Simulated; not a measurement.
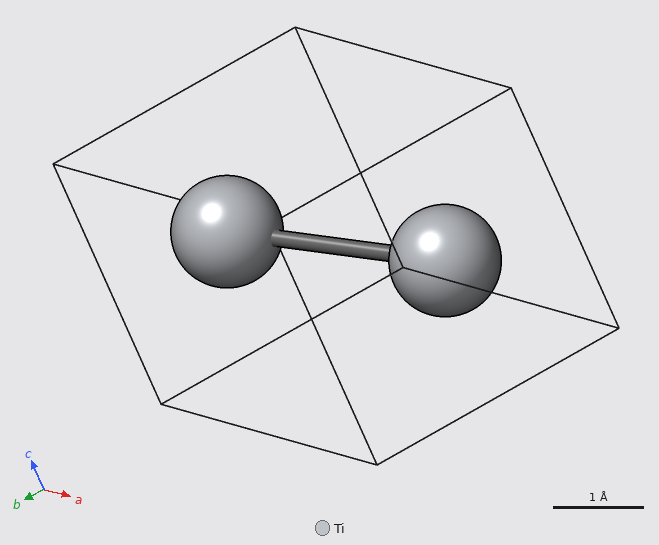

Shown here is a ball-and-stick view of the crystal, taken from a general direction. One conventional unit cell is outlined, and atoms on its boundary appear in each equivalent place.

Ti, space group P2_1/m (No. 11), a = 2.95 Å, b = 4.69 Å, c = 2.95 Å, α = 90.00°, β = 120.00°, γ = 90.00°.

The numbers come from an electronic-structure code, DFT PBE, scalar-relativistic, plane waves, PAW, using an energy cutoff of 420 eV, k-points about 0.17 Å⁻¹ apart, Gaussian smearing of 0.1 eV, no spin polarisation.

Question: Metal or not?

Answer: No gap: in this calculation bands cross the Fermi level.

Question: What is the computed pressure?

Answer: The computed pressure is -1.7 GPa (stretched: it would shrink).

Origin of the cell: a structure as deposited in the Crystallography Open Database. The cell was then strained or its atoms displaced on purpose. The program was used for an electronic-structure calculation on it.

Time and hardware: the PBE single point behind this (2 atoms in its input) needed 16 s of wall time on one thread (processor not recorded). The program was a development build.
